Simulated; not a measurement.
**ZrS (slab): density, localisation and related maps**

The calculation's input:

```
crystal:
  lattice:
    - [3.6530201934, 0.0, 0.0]
    - [0.0, 5.1661507011, 0.0]
    - [0.0, 0.0, 24.1325504834]
  atoms:
    - { symbol: Zr, position: [0.5, 0.5, 0.310783562] }
    - { symbol: S, position: [0.5, 0.0, 0.310783562] }
    - { symbol: Zr, position: [0.0, 0.0, 0.3864701372] }
    - { symbol: S, position: [0.0, 0.5, 0.3864701372] }
    - { symbol: Zr, position: [0.5, 0.5, 0.4621567124] }
    - { symbol: S, position: [0.5, 0.0, 0.4621567124] }
    - { symbol: Zr, position: [0.0, 0.0, 0.5378432876] }
    - { symbol: S, position: [0.0, 0.5, 0.5378432876] }
    - { symbol: Zr, position: [0.5, 0.5, 0.6135298628] }
    - { symbol: S, position: [0.5, 0.0, 0.6135298628] }
    - { symbol: Zr, position: [0.0, 0.0, 0.689216438] }
    - { symbol: S, position: [0.0, 0.5, 0.689216438] }
basis:
  ecutwfc: 420
kpoints:
  mp_grid: { grid: [10, 7, 1] }
hamiltonian:
  xc: pbesol
scf:
  occupations: { method: gaussian, width: 0.1 }
output:
  forces: true
  eigenvalues: true
  write_density: true
  write_potential: true
  elf: true
  volumetric_format: npy
relax:
  adjacent_minimum: "off"
  f_tol: 0.02
  max_steps: 60
efield:
  axis: 3
  dipole_correction: true
  ramp_width: 0.04
```

Command:

```sh
dft run input.yaml --threads 1 --pin off --max-ram 2560MiB --backend cpu --events-out ev --progress --plain --runs-dir out
```

The fields are those of the relaxed geometry.

All numbers below come from DFT PBEsol, scalar-relativistic, plane waves, PAW.

The density is the valence pseudo-density of a PAW calculation; it isn't the true density close to the nuclei.

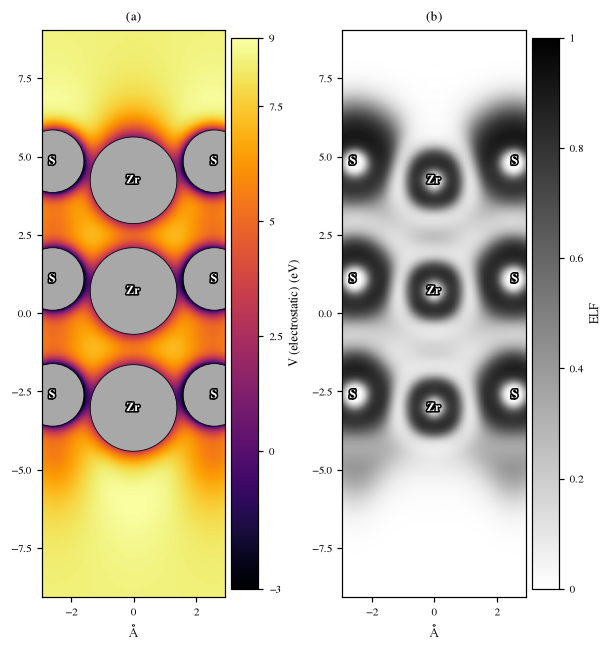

Figure 1. (a) electrostatic potential (local pseudopotential plus Hartree) felt by an electron; (b) ELF on the (100) plane of the calculation cell, a cut from vacuum to vacuum. Grey discs cover the atomic cores in the potential map.

Question: What does the map show?

Answer:
- The section cuts through Zr and S sites.
- Zr–S (2.62 Å): the ELF peaks at about 0.85 in the valence shell of S, 0.9 Å from its nucleus, and is about 0.25 at the midpoint: no localised pair shows between them.
- Zr–S (2.65 Å): the ELF peaks at about 0.80 in the valence shell of S, 0.8 Å from its nucleus, and is about 0.25 at the midpoint; no shared electron pair shows on this line.
- The features right at Zr lie inside the PAW spheres, where the map follows smoothed inner orbitals and isn't to be read closely.

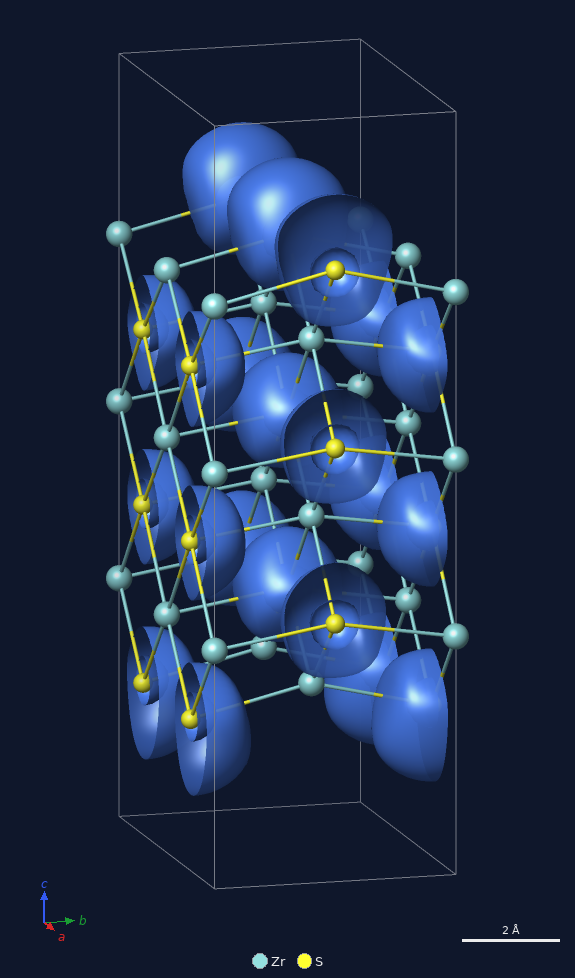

Figure 2. Isosurface of the ELF at 0.65 (blue), seen slightly off an axis. Core shells and regions of very low density are left out. Sticks mark near contacts.

Question: Where are the electrons localised?

Answer: At this value the surface marks out six regions wrapped around S (the valence shell of each), counted in one cell of 12 atoms. Counts are for one cell; the picture repeats the cell along the surface.


Zr–S (2.45 Å): the ELF peaks at about 0.80 in the valence shell of S, 0.8 Å from its nucleus, and is about 0.30 at the midpoint (no localised pair shows between them). Zr–S (2.57 Å): the ELF peaks at about 0.80 in the valence shell of S, 0.8 Å from its nucleus, and is about 0.25 at the midpoint; no localised pair shows between them.

Question: Does the calculation give a band gap?

Answer: It has no gap at the Fermi level at this level of theory.

Timing: the PBEsol relaxation behind this (12 atoms in its input) took 9.9 min on one thread of AMD EPYC 7R43 (Zen 3), with a peak memory of 1 GiB. The host was shared with other jobs. The program was a development build.
